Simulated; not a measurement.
# In24P24N (cell charge −2, with a compensating background) (cell with a defect): what the fields show

In24P24N (cell charge −2, with a compensating background) (cell with a defect), 49 atoms, a = 10.88 Å, b = 10.88 Å, c = 10.88 Å, α = 84.04°, β = 84.04°, γ = 84.04°.

Spin-polarised.

These are results of an electronic-structure code, DFT PBE, scalar-relativistic, plane waves, PAW, not measurements.

Core electrons are frozen (PAW), and the valence fields are smoothed inside the atomic spheres.

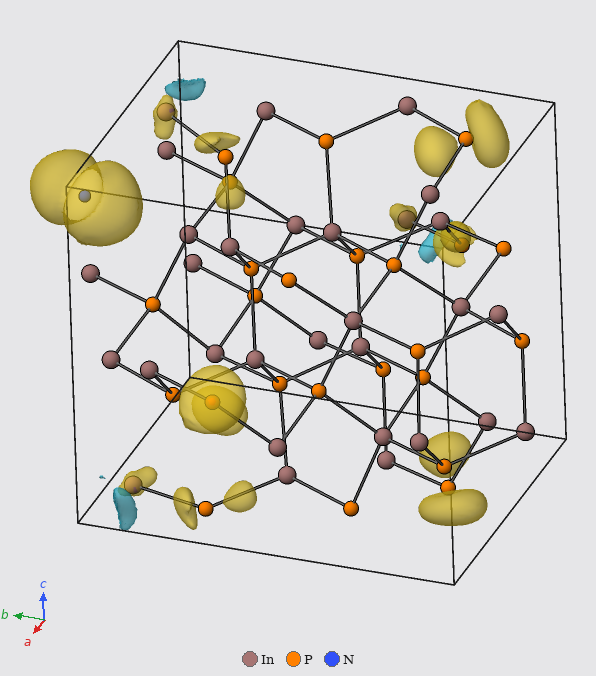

Figure 1. Isosurfaces of the spin density (up minus down) at +0.004 (yellow) and −0.004 e/Å³ (cyan), seen at an oblique angle. Sticks mark near contacts.

Q: Where is the spin, and how is it ordered?

A: The spin density sits on N: +0.6 μB in one cell of 49 atoms: a single local moment. The cell of the calculation (49 atoms) carries 1.0 μB of net spin moment.

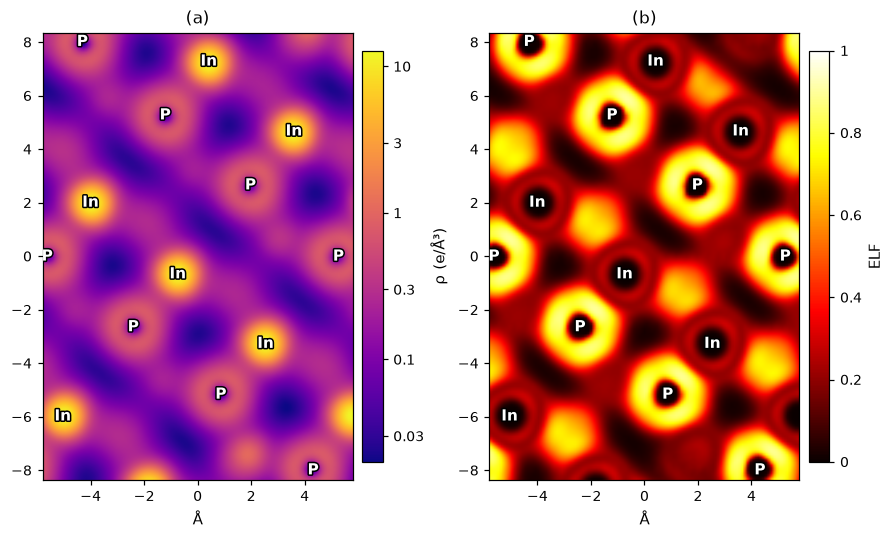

Figure 2. (a) valence electron density; (b) electron localisation function on the (11̄0) plane of the calculation cell.

Q: Describe what can be read from this map.

A:
- The section cuts through In and P sites.
- Atoms just off the plane (In, 0.8 Å away) can leave unmarked features too.
- In–P (2.53 Å): ρ at the midpoint is about 0.46 e/Å³; the ELF peaks at about 0.90 in the valence shell of P, 0.9 Å from its nucleus, and is about 0.55 at the midpoint.
- In–P (2.59 Å): ρ at the midpoint is about 0.42 e/Å³; the ELF peaks at about 0.90 in the valence shell of P, 0.9 Å from its nucleus, and is about 0.55 at the midpoint.
- Between the atoms the lowest density in this plane is 0.02 e/Å³.

Cost: the PBE relaxation behind this (49 atoms in its input) needed 4.8 min of wall time on 4 threads of AMD EPYC 9R45 (Zen 5), with a peak memory of 7.1 GiB. Launch command: `dft run input.yaml --threads 4 --pin off --max-ram 10240MiB --backend cpu --events-out ev --progress --plain --runs-dir out`. The host was shared, so the time is rough. The program was a development build.
